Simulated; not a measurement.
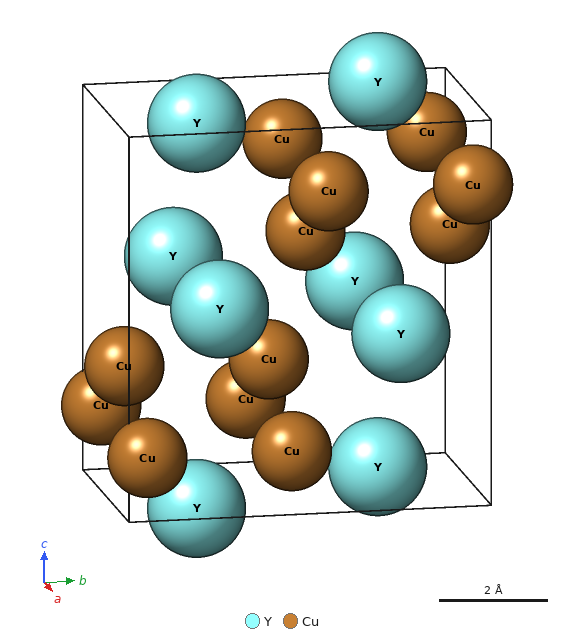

This spheres-only model is shown slightly off an axis. The wireframe shows the conventional unit cell. Cell: a = 4.30 Å, b = 6.86 Å, c = 7.34 Å, α = 90.00°, β = 90.00°, γ = 90.00°.

The model was built from a structure as deposited in the Crystallography Open Database. Earlier steps of the study may have refined or changed the cell and positions. The program was used for an electronic-structure calculation on it.

Q: Describe the arrangement of the atoms.

A: The material is YCu2. Symmetry: Imma (No. 74), body-centred orthorhombic lattice. In the cell are 4 Y, 8 Cu, which makes 4 formula units.

Level of theory and settings: DFT PBE, scalar-relativistic, plane waves, PAW, plane waves up to 420 eV, k-points about 0.17 Å⁻¹ apart, Gaussian smearing of 0.1 eV, no spin polarisation.

Q: How large a gap does the method give, if there is one?

A: No gap: in this calculation bands cross the Fermi level.

Q: How are the electrons shared out in a Bader analysis?

A: Y +1.53 e; Cu -0.76 e.

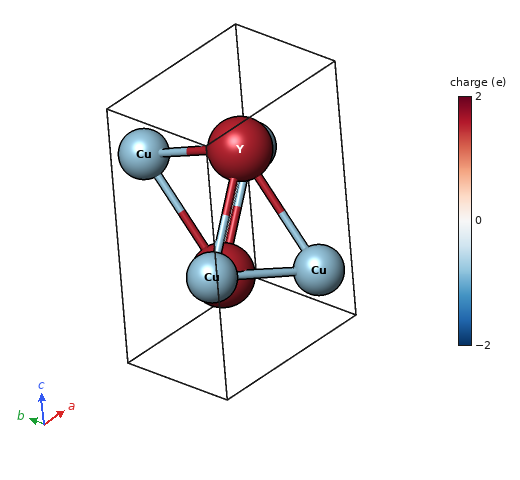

The atoms coloured by those charges. The run's cell of 6 atoms is drawn in a reduced setting, so axes and origin can differ from the first picture.

Q: Is this an equilibrium geometry for the method given?

A: Yes. All forces vanish to within 0.01 eV/Å. The pressure is 0.0 GPa, close to zero.

The PBE single point behind this (6 atoms in its input) took 4.3 min on one thread (processor not recorded). The program was a development build.
